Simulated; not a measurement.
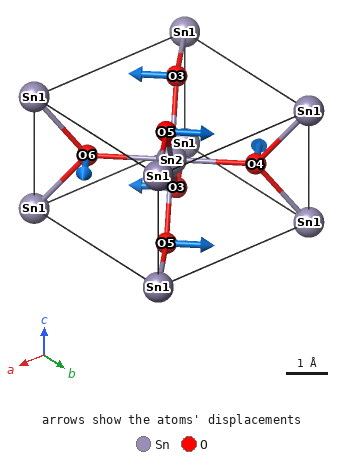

The lowest optical mode of a crystal of SnO₂, space group P4₂/mnm (No. 136), at the zone centre. Displacements are drawn as blue arrows; their common scale and sign are arbitrary. Style: ball-and-stick. Shown: the cell of the calculation, from a free direction.

Method: DFT PBE, scalar-relativistic, plane waves, PAW. Settings: plane-wave cutoff 420 eV; k-point mesh 6 × 6 × 8; occupations fixed; no spin polarisation.

Frequencies are those without the non-analytic (LO–TO) term.

Is this crystal at a minimum with respect to the drawn distortion?

Yes: this softest mode has a real frequency, and so have all others here. That speaks for this wave vector alone: the rest of the zone isn't judged here. This is the B₁g mode at 110 cm⁻¹, the lowest optical level, Raman-active by symmetry. The Sn atoms stay at rest; atoms of one kind move against one another, with no net shift of their sublattice; the O–Sn bond lengths don't change to first order, so for these it is a bending, tilting or sliding motion.

Run time: a run of the PBE phonon calculation behind this took 12 min (wall time) on 2 threads of Arm Neoverse V2, with a peak memory of 1.7 GiB. Command: `dft run input.yaml --threads 2 --pin off --max-ram 6144MiB --backend cpu --events-out ev --progress --plain --runs-dir out`. The host was shared with other jobs. The program was a development build.
